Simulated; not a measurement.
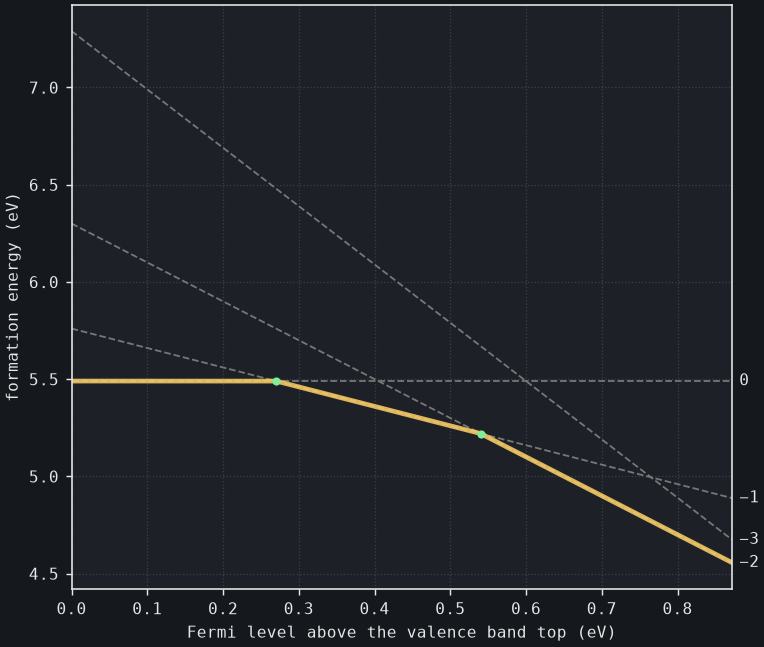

Calculation: charge states of a point defect in a periodic supercell, each relaxed, energies over the elements' standard states with the Fermi level at the host's valence band top, point-charge and potential alignment terms added, no band filling term, levels over that top; plane waves with PAW datasets; energies extrapolated to zero smearing. Level: PBE with D3(BJ), allowed.

| setting | value |
| --- | --- |
| host atoms in supercell | 42 |
| wave cutoff | 420 eV |
| k mesh | 2×2×2 |
| occupations | Gaussian |
| smearing width | 0.01 eV |
| k shift | (0, 0, 0) (mesh steps) |
| start displacement | 0 Å |
| defect kind | vacancy |
| removed element | W |
| defect place | (0.6667, 0.3333, 0.25) (fraction of the host cell vector) |
| host gap | 0.872 eV |
| static dielectric xx yy zz | (15.76, 15.76, 8.22) |

Cell as given: a = 3.279 Å, b = 3.279 Å, c = 12.793 Å, α = 90.00°, β = 90.00°, γ = 120.00°; 6 atoms.

Caption: Formation energy of each charge state against the Fermi level for vacancy (removed W) in WSe₂. The thick line follows the lowest charge state; the axis spans the host's computed gap.

The stable charge changes at 0.27 eV (0/−1) and 0.54 eV (−1/−2) above the valence band top. Of the charges run, the lowest is 0 at the valence band top, −1 at mid-gap and −2 at the conduction band bottom, 0.87 eV higher. With the Fermi level at mid-gap the formation energy is 5.3 eV against the elements' standard states.

Keep in mind: a crossing between the sampled k points may be missed; charged cell in a neutralising background; coarse k mesh; fractional moment from partly filled bands; narrow smearing for a metal; small supercell; structure snapped to symmetry; symmetry that the supercell leaves at the site kept.

Wall time of the runs, where recorded: PBE+D3(BJ) single point (42 atoms), 11 s on 4 threads of Intel Xeon 6975P-C (Granite Rapids); PBE+D3(BJ) relaxation (2 runs, 41 atoms), 11 min each on 4 threads of Arm Neoverse V1. Launch command: `dft run input.yaml --threads 4 --pin off --max-ram 10240MiB --backend cpu --events-out ev --progress --plain --runs-dir out`. Each time covers all that its run computed. The machines were shared with other jobs. The program was a development build.
